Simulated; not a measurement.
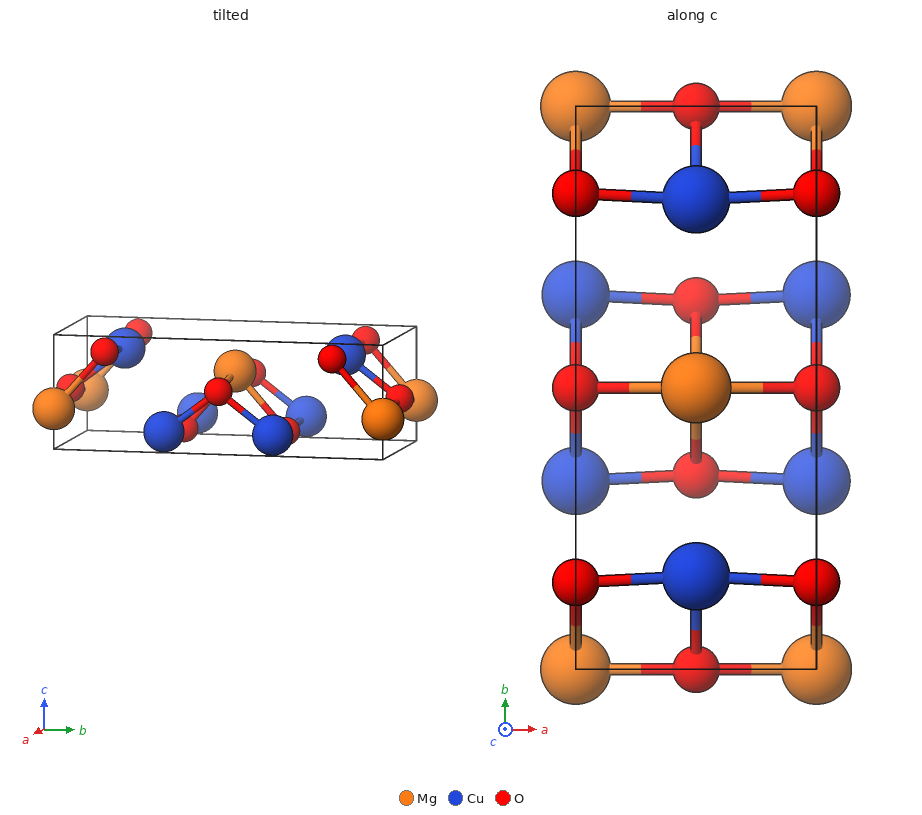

View slightly off an axis and along the c axis, drawn as a ball-and-stick model. Lines trace the edges of the conventional unit cell.

Bond cut-offs: Cu–O up to 2.45 Å, Mg–O up to 2.65 Å (cut-off distances).

Q: Count the atoms and give the formula.

A: MgCu2O3. The cell holds 2 Mg, 4 Cu, 6 O, counting shared atoms by their share.

Q: To which lattice type does it belong?

A: Primitive orthorhombic.

Q: State the space group and its number.

A: Pmmn (No. 59), with Mg on 2a, Cu on 4e, O on 2b and O on 4e.

Q: In how many dimensions do the bonds extend?

A: The bonds build a three-dimensional framework.

Origin of the cell: a structure as deposited in the Crystallography Open Database, scaled to 96.8 % of the listed volume. The atoms were relaxed in a fixed cell with DFT, PAW plane waves, PBE+U.

At this level of theory the cell isn't at rest (compressed, at 11 GPa), so its distances can differ from those at equilibrium, the more so the softer the solid.

The run behind this (12 atoms in its input) took 53 s on 2 threads (processor not recorded). Command: `dft run input.yaml --threads 2 --pin off --max-ram 4096MiB --backend cpu --events-out ev --progress --plain --runs-dir out`. The program was a development build.
